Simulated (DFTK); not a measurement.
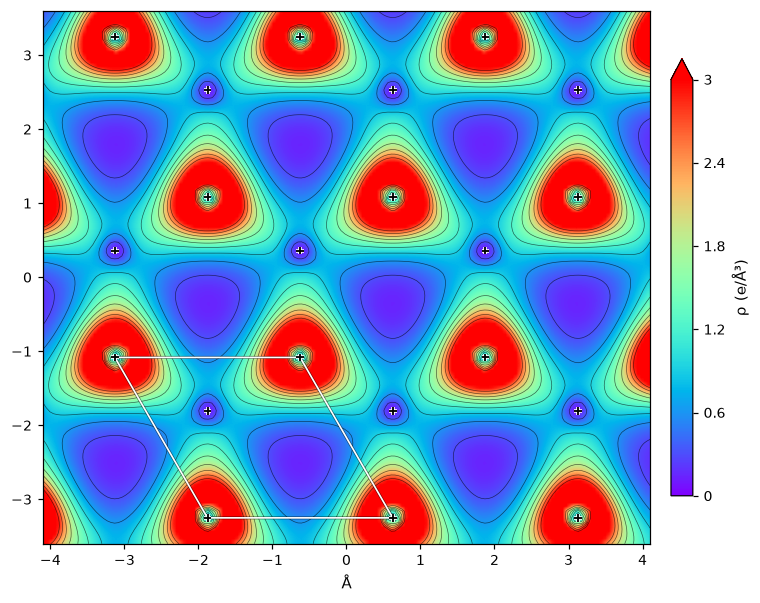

The valence pseudo-density on a plane through atoms (crosses mark nuclei in the plane).

Theory: Kohn-Sham DFT of a periodic cell, PBE, dojo.nc.sr.PBE.v0_4_1.standard.upf (DFTK).

Candidates:
A. BaTiO$_{3}$, a = 4.00 Å, b = 4.00 Å, c = 4.02 Å, α = 90.00°, β = 90.00°, γ = 90.00°. Space group P4mm; not relaxed (largest force 0.3 eV/Å); computed pressure about 3 GPa in this cell.
B. BN, a = 2.50 Å, b = 2.50 Å, c = 10.12 Å, α = 90.00°, β = 90.00°, γ = 120.00°. Space group R3m; a structure from a database of computed crystals, not necessarily the ambient phase; computed pressure about 3 GPa in this cell.
C. InAs, a = 4.31 Å, b = 4.31 Å, c = 7.09 Å, α = 90.00°, β = 90.00°, γ = 120.00°. Space group P6₃mc; a structure from a database of computed crystals, not necessarily the ambient phase; computed pressure about 2 GPa in this cell.

Q: Which system is this?

A: Candidate B: BN on the (001) plane of the conventional cell, which holds N and B. B–N (1.44 Å): the density is about 1.8 e/Å³ at the midpoint.

Time and hardware: 3 timed runs behind this (PBE single point; inputs of 2 to 5 atoms) took 8.6 to 13 min of wall time each, on one thread of various Intel Xeon processors. Launch command: `julia --threads=1 run.jl`. The hosts were shared with other jobs, which can slow a run.
